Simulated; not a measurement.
System: BN, space group Fmm2 (No. 42).

Structure:
```yaml
crystal:
  lattice:
    - [0.00000, 3.49957, 2.16721]
    - [1.25230, 0.00000, 2.16721]
    - [1.25230, 3.49957, 0.00000]
  atoms:
    - { symbol: B, position: [0.00008, 0.00008, 0.99992] }
    - { symbol: N, position: [0.66662, 0.66662, 0.33338] }
```

Computed with an electronic-structure code: infrared-active and silent optical phonons at the zone centre of an insulator with atoms at rest in the given cell, intensity summed over the level, zero macroscopic field, imaginary frequencies are negative, field response on a mesh refined by the program; PAW. Level: PBEsol, no spin polarisation.

- wave cutoff: 420 eV
- k mesh: 12×12×12
- occupations: fixed
- volume relative to the relaxed cell: 0.98

What does the calculation give for the infrared spectrum of the zone-centre phonons?

The strongest infrared line is at 1364.2 cm⁻¹, followed by 1363.9 (100 % of it).

```tsv
frequency (cm⁻¹)	infrared ((D/Å)²/amu)
756.9	1.46
1363.9	27.7
1364.2	27.7
```

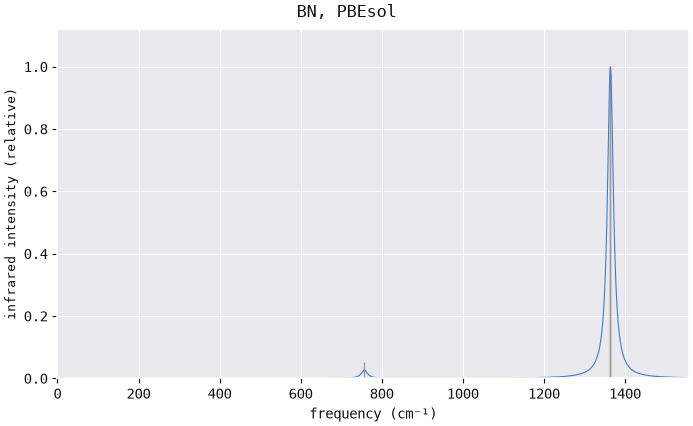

Lines are broadened by Lorentzians of 18 cm⁻¹ full width; the spectrum is scaled to its strongest line. These are zero-field (TO) frequencies; inactive modes don't show.

Timing: the PBEsol phonon run behind this took 4.5 min on one thread of Intel Xeon at 2.5 GHz (Skylake/Cascade Lake), with a peak memory of 0.75 GiB. The command was `dft run input.yaml --threads 1 --pin off --max-ram 3072MiB --backend cpu --events-out ev --progress --plain --runs-dir out`. The host was shared, and the program was a development build.
